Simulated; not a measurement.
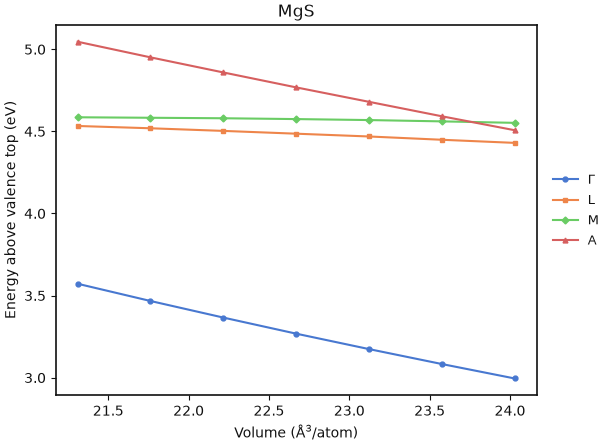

Lowest conduction level at each named k point, counted from the valence-band top at Γ.

System: wurtzite MgS, space group P6_3mc, 4 atoms in the cell. The cell is scaled at fixed shape and fractional positions. At 22.67 Å³/atom, a = 4.035 Å, c = 6.432 Å (hexagonal axes). Method: PBEsol, built-in PAW, no spin polarisation, no spin-orbit coupling, 8×8×4 k mesh, 420 eV cutoff, Fermi-Dirac smearing of 0.05 eV.

How does each level move from 21.31 Å³/atom to 24.03 Å³/atom?

Γ falls by 0.57 eV, L falls by 0.10 eV, M falls by 0.04 eV and A falls by 0.54 eV.

What are the deformation potentials dE/d ln V?

Straight lines against ln V have slopes of −4.8 eV at Γ, −0.9 eV at L, −0.3 eV at M and −4.5 eV at A.

Which of these conduction levels is lowest, and does that change?

The lowest is the one at Γ, over the whole range, so among these points the gap stays direct.

The values:
```
       volume  Γ (eV)  L (eV)  M (eV)  A (eV)  pressure (GPa)
21.31 Å³/atom    3.57    4.53    4.59    5.05             3.7
21.76 Å³/atom    3.47    4.52    4.58    4.95             2.2
22.22 Å³/atom    3.37    4.50    4.58    4.86             0.9
22.67 Å³/atom    3.27    4.49    4.57    4.77            −0.3
23.12 Å³/atom    3.17    4.47    4.57    4.68            −1.4
23.58 Å³/atom    3.08    4.45    4.56    4.59            −2.4
24.03 Å³/atom    3.00    4.43    4.55    4.51            −3.2
```

The PAW data sets were made with another functional. LDA, GGA and most meta-GGA functionals understate gaps. The usual form of MgS is rocksalt.

Timing: 7 timed runs behind this (PBEsol single point; inputs of 4 atoms) took 2.6 to 3.6 s of wall time each (median 2.8 s), on one thread of Intel Xeon at 2.3 GHz. Launch command: `dft run input.yaml --threads 1 --pin off --max-ram 3584MiB --backend cpu --events-out ev --progress --plain --runs-dir out`. The hosts were shared, so the times are rough. The program was a development build.
